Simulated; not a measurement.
Consider SiO2.

```cif
data_structure
_symmetry_space_group_name_H-M 'P 1'
_symmetry_Int_Tables_number 1
_cell_length_a 5.2653
_cell_length_b 6.8674
_cell_length_c 8.4892
_cell_angle_alpha 90.000
_cell_angle_beta 90.000
_cell_angle_gamma 90.000
_cell_volume 306.96
loop_
_atom_site_label
_atom_site_type_symbol
_atom_site_fract_x
_atom_site_fract_y
_atom_site_fract_z
_atom_site_occupancy
Si1 Si 0.00000 0.02724 0.81624 1
Si2 Si 0.50000 0.52724 0.31624 1
Si3 Si 0.00000 0.52724 0.18376 1
Si4 Si 0.50000 0.02724 0.68376 1
Si5 Si 0.00000 0.97276 0.18376 1
Si6 Si 0.50000 0.47276 0.68376 1
Si7 Si 0.00000 0.47276 0.81624 1
Si8 Si 0.50000 0.97276 0.31624 1
O1 O 0.00000 0.25000 0.76382 1
O2 O 0.50000 0.75000 0.26382 1
O3 O 0.00000 0.75000 0.23618 1
O4 O 0.50000 0.25000 0.73618 1
O5 O 0.25000 0.42735 0.25000 1
O6 O 0.75000 0.92735 0.75000 1
O7 O 0.75000 0.07265 0.25000 1
O8 O 0.25000 0.57265 0.75000 1
O9 O 0.25000 0.07265 0.25000 1
O10 O 0.75000 0.57265 0.75000 1
O11 O 0.75000 0.42735 0.25000 1
O12 O 0.25000 0.92735 0.75000 1
O13 O 0.00000 0.00000 0.00000 1
O14 O 0.50000 0.50000 0.50000 1
O15 O 0.00000 0.50000 0.00000 1
O16 O 0.50000 0.00000 0.50000 1
```

Space group Imma; a cell that goes back to a database of computed crystals (as listed there, or changed since), not necessarily the ambient phase; computed pressure about 12 GPa in this cell.

Method: DFT LDA, scalar-relativistic, plane waves, PAW.

> Predict the valence pseudo-density and electron localisation function between the atoms.

Si–O (1.57 Å): ρ is about 1.3 e/Å³ halfway; the ELF peaks at about 0.85 between the atoms (a polar covalent bond).

> Does the calculation give a band gap?

It is gapped, with a Kohn–Sham gap of 5.4 eV at the computed k-points, an upper bound to the gap of this method.

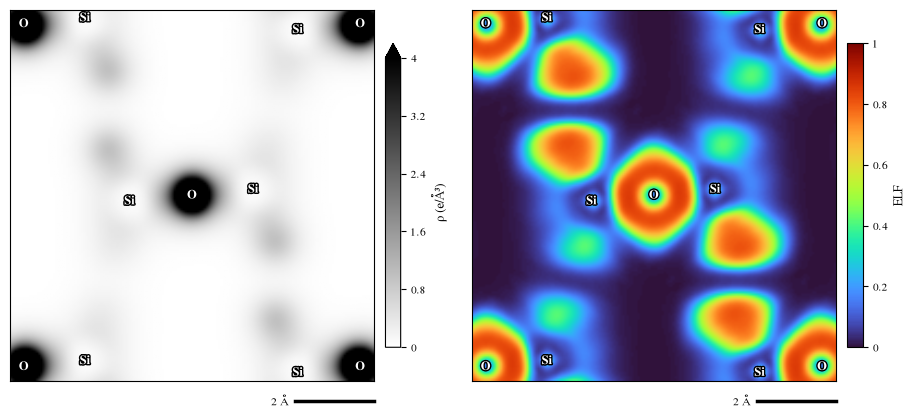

Computed valence pseudo-density and electron localisation function on the (110) plane of the conventional cell, in this order. Atoms just off the plane (O, 0.7 Å away) can leave unmarked features too.

In a PAW calculation such maps are meaningful between the atoms, not at the nuclei.

Time and hardware: the run behind this (12 atoms in its input) needed 56 s on 2 threads of Intel Xeon Platinum 8559C (Emerald Rapids), with a peak memory of 0.58 GiB. Command: `dft run input.yaml --threads 2 --pin off --max-ram 5120MiB --backend cpu --events-out ev --progress --plain --runs-dir out`. The host was shared, so the time is rough. The program was a development build.
